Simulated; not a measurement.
**Br: density, localisation and related maps**

Input

```
crystal:
  lattice:
    - [3.36325, -2.32255, 0.0]
    - [3.36325, 2.32255, 0.0]
    - [0.0, 0.0, 8.7023]
  atoms:
    - { symbol: Br, position: [0.3651, 0.6349, 0.3901] }
    - { symbol: Br, position: [0.1349, 0.8651, 0.8901] }
    - { symbol: Br, position: [0.6349, 0.3651, 0.6099] }
    - { symbol: Br, position: [0.8651, 0.1349, 0.1099] }
hamiltonian:
  xc: pbesol
  pseudopotentials: { kind: paw }
kpoints:
  mp_grid: { grid: [7, 7, 3] }
scf:
  occupations: { method: fermi_dirac, width: 0.05 }
output:
  forces: true
  stress: true
  eigenvalues: true
  write_density: true
  write_potential: true
  elf: true
  volumetric_format: npy
relax:
  f_tol: 0.01
  max_steps: 40
  cell: { stress_tol: 0.05 }
```

Launched as:

```sh
dft run input.yaml --threads 2 --pin off --max-ram 5632MiB --backend cpu --events-out ev --progress --plain --runs-dir out
```

Below, planes, directions and counts refer to the conventional cell (a = 7.20 Å, b = 4.03 Å, c = 8.53 Å, α = 90.00°, β = 90.00°, γ = 90.00°).

The fields are those of the run's last geometry, not of the input's.

Space group Cmce.

Theory: Kohn-Sham DFT of a periodic cell, PBEsol, built-in PAW.

Core electrons are frozen (PAW), and the valence fields are smoothed inside the atomic spheres.

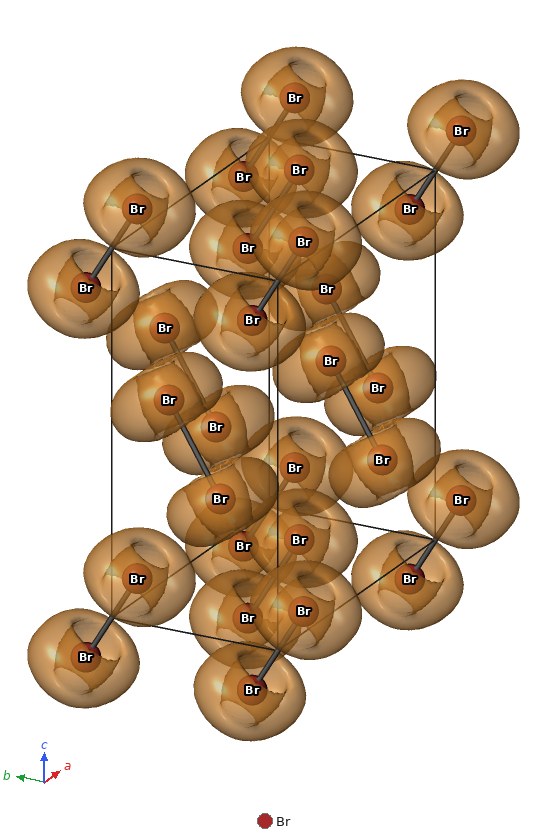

Figure 1. Isosurface of the ELF at 0.8 (orange), seen at an oblique angle. Only the valence region is drawn (cores and ρ < 0.01 e/Å³ removed). Sticks mark near contacts.

Q: Describe the localisation domains.

A: At this value the surface marks out eight regions wrapped around Br (the valence shell of each), counted in one cell of 8 atoms. Regions shared between cells count once. Along the contacts the grid gives the following. Br–Br (2.40 Å): the ELF peaks at about 0.75 between the atoms.

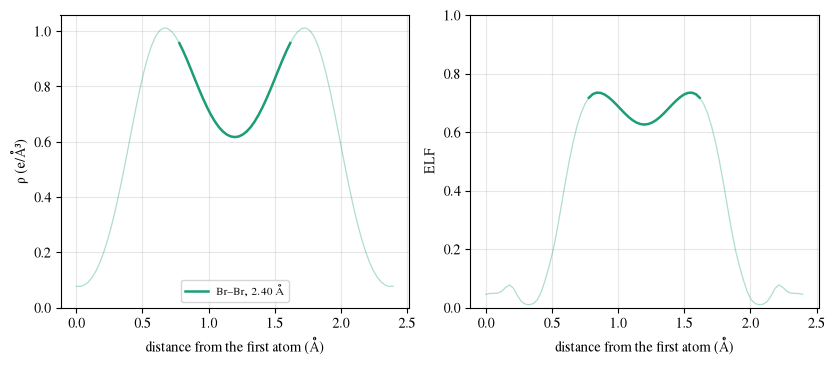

Figure 2. Valence charge density (pseudo) and ELF along straight lines between neighbouring atoms. Thin, pale parts lie inside the atomic spheres.

Q: What can be read from the curves?

A: Br–Br (2.40 Å): the density is about 0.62 e/Å³ at the midpoint; the ELF peaks at about 0.75 between the atoms.

Q: Does the calculation make it a metal, or give it a gap?

A: It is gapped, with a Kohn–Sham gap of 1.2 eV at the computed k-points (the band edges may lie off the mesh, which would make the gap smaller).

Timing: the PBEsol cell relaxation behind this (4 atoms in its input) needed 28 s of wall time on 2 threads of Arm Neoverse V2, with a peak memory of 0.4 GiB. The host was shared with other jobs. The program was a development build.
